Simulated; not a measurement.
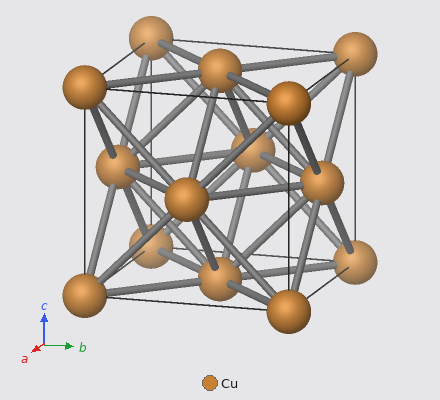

Cu (Fm-3m, No. 225): coordinates from a relaxation with the program, DFT r2SCAN, scalar-relativistic, plane waves, PAW.

```cif
data_structure
_symmetry_space_group_name_H-M 'Fm-3m'
_symmetry_Int_Tables_number 225
_cell_length_a 3.5766
_cell_length_b 3.5766
_cell_length_c 3.5766
_cell_angle_alpha 90.000
_cell_angle_beta 90.000
_cell_angle_gamma 90.000
_cell_volume 45.75
loop_
_atom_site_label
_atom_site_type_symbol
_atom_site_symmetry_multiplicity
_atom_site_Wyckoff_symbol
_atom_site_fract_x
_atom_site_fract_y
_atom_site_fract_z
_atom_site_occupancy
Cu1 Cu 4 a 0.00000 0.00000 0.00000 1
```

**What will an integrated-DPC-like image along [211] show? Simulated as the projected potential of neutral atoms (B = 0.5 Å²) blurred by a 0.61 Å probe, the thin-sample limit of integrated differential phase contrast. Shot noise was added.**

The columns repeat on a rectangular net of 1.26 × 2.06 Å (plane group p2mm). All columns are alike (Cu). The shortest distance between visible columns is 1.26 Å in projection. Along the beam the structure repeats every 4.38 Å.

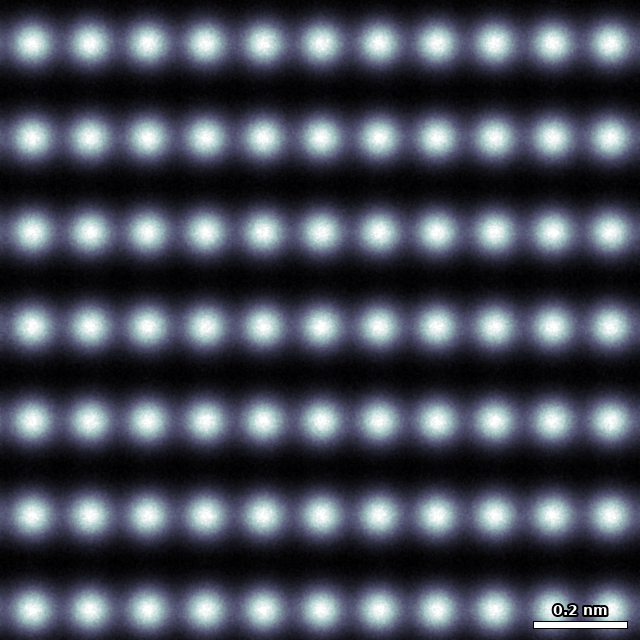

The simulated image.

Timing: the r2SCAN cell relaxation behind this took 25 s (wall time) on one thread (processor not recorded). The program was a development build.
